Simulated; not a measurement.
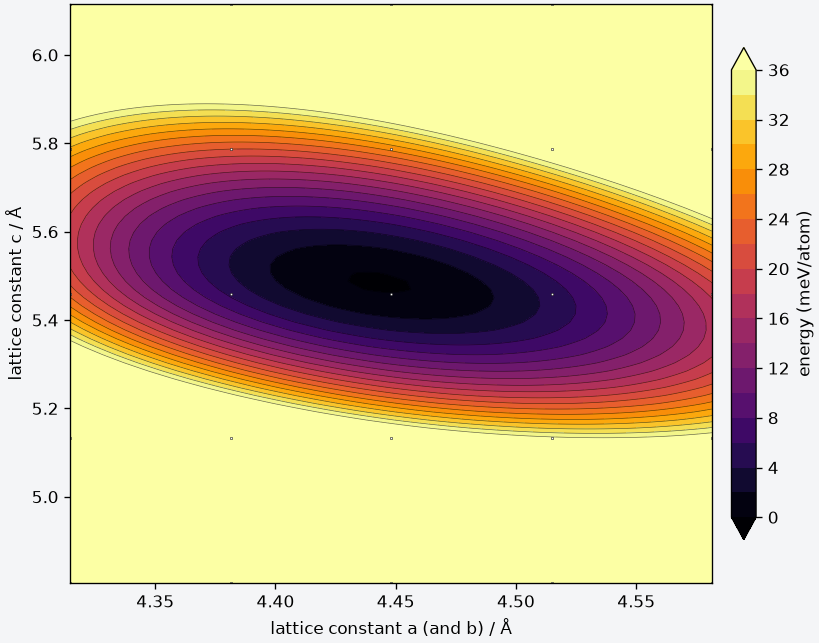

BaO (P6_3/mmc, No. 194; 4 atoms in the cell). The energy is mapped over the lattice constants a and c of the conventional cell. Coordinates scanned: (1) lattice constant a (and b); (2) lattice constant c. Nothing is relaxed (fractional coordinates fixed). The grid has 5 × 5 points. Energies: meV/atom, counted from the lowest grid point. The calculation used an electronic-structure code, DFT LDA, scalar-relativistic, plane waves, PAW. Settings: cutoff 520 eV, k-mesh 9×9×6 in the order of the run's cell vectors, gaussian smearing 0.05 eV, no spin polarisation.

Drawn: filled contours, dots at the grid points, one colour for all values above the top of the scale. Between grid points the surface is interpolated.

Where is the minimum, and how stiff is the well along each coordinate?

Answer. The interpolated minimum is at lattice constant a (and b) ≈ 4.448 Å, lattice constant c ≈ 5.460 Å. The curvatures there are about 9.3 eV/Å² and 2.5 eV/Å², with a cross term of about 2.1 eV/Å² (per cell of 4 atoms). Round the minimum the valley is somewhat tilted: raising lattice constant a (and b) shifts the best value of lattice constant c downwards (coupling k₁₂/√(k₁₁k₂₂) about 0.4).

The run behind this (4 atoms in its input) needed 5.1 min on one thread of Arm Neoverse V1. The command was `dft run input.yaml --threads 1 --pin off --max-ram 2048MiB --backend cpu --events-out ev --progress --plain --runs-dir out`. The host was shared, and the program was a development build.
